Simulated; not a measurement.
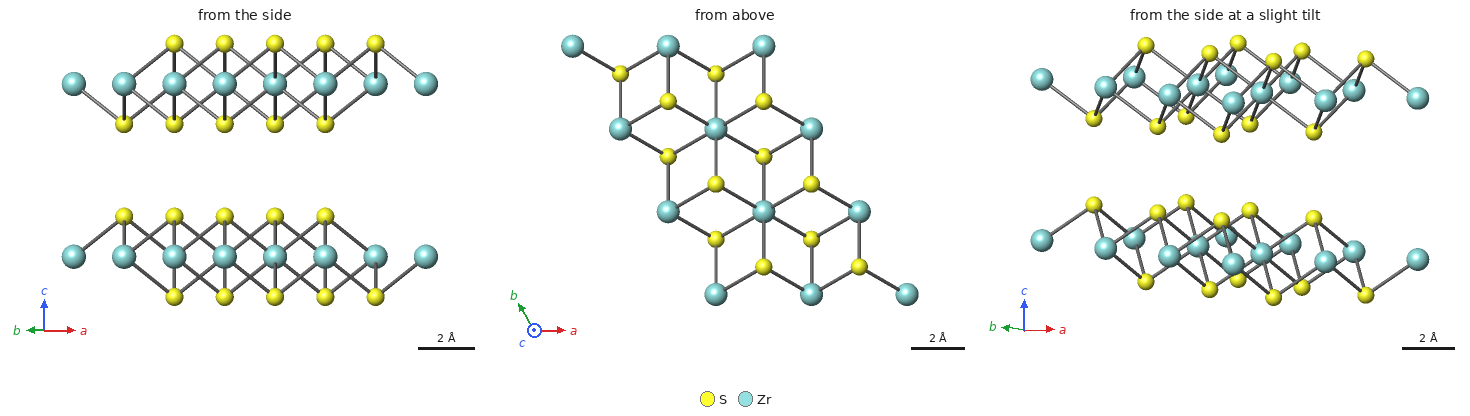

A ball-and-stick picture of a periodic slab, seen from the side, from above and from the side at a slight tilt. The surface normal points up in side views; the vacuum is left out. 2×3 cells are drawn in the plane, with atoms at the edges repeated.

The cell holds 2 Zr, 4 S.

### How is each face terminated?

The top face ends in S, the bottom face in S. The two faces are alike.

### How far apart are the outermost atoms along the normal?

About 9 Å from the lowest to the highest atom.

### Name the atomic layers in order from the top face down.

Six planes: S / Zr / S / S / Zr / S.

It derives from a structure based on an entry of the Crystallography Open Database, from which a slab or single sheet was cut. The atoms were relaxed in a fixed cell with DFT PBE+D3(BJ), scalar-relativistic, plane waves, PAW.

Cost: the PBE+D3(BJ) relaxation behind this (6 atoms in its input) took 52 s on 2 threads of Intel Xeon Platinum 8259CL (Skylake/Cascade Lake), with a peak memory of 0.82 GiB. The host was shared with other jobs. The program was a development build.
